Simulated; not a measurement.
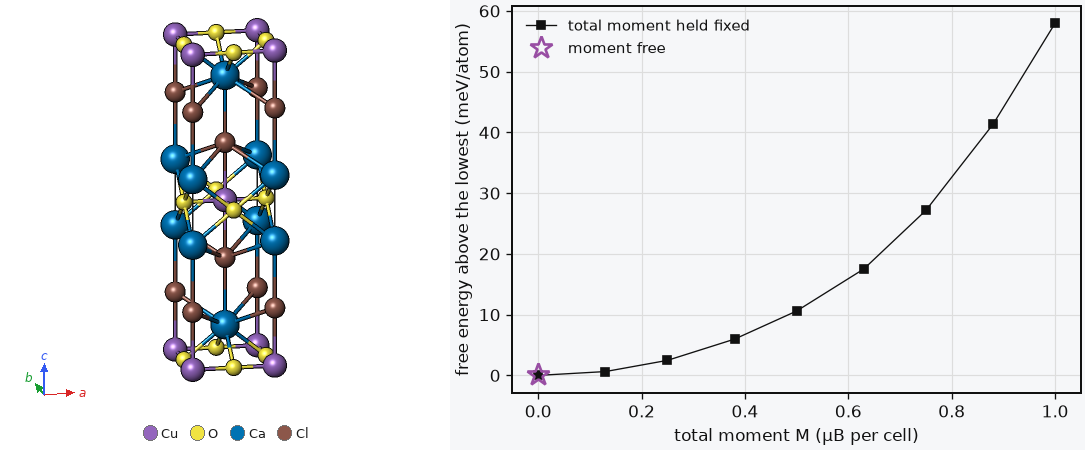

Beside the plot: the structure in its conventional cell.

Fixed-spin-moment scan.
System: Ca$_{2}$CuCl$_{2}$O$_{2}$ (I4/mmm, 7 atoms in the cell).
Method: DFT, PBE, PAW, plane waves, scalar-relativistic; cutoff 420 eV, 5×5×7 k-mesh, Fermi–Dirac smearing of 0.1 eV, collinear spins.

What does the curve say about the magnetic state?

Answer. Among the held moments the energy is lowest at M = 0 μB. The best free run ends at M = 0.0 μB, at or below every held value. Antiparallel orders weren't tried, and these are the states found from these starts; lower ones may exist.

Run times: 11 timed runs behind this (inputs of 7 atoms) took 12 to 35 s of wall time each (median 27 s), on 2 threads (processor not recorded). The program was a development build.
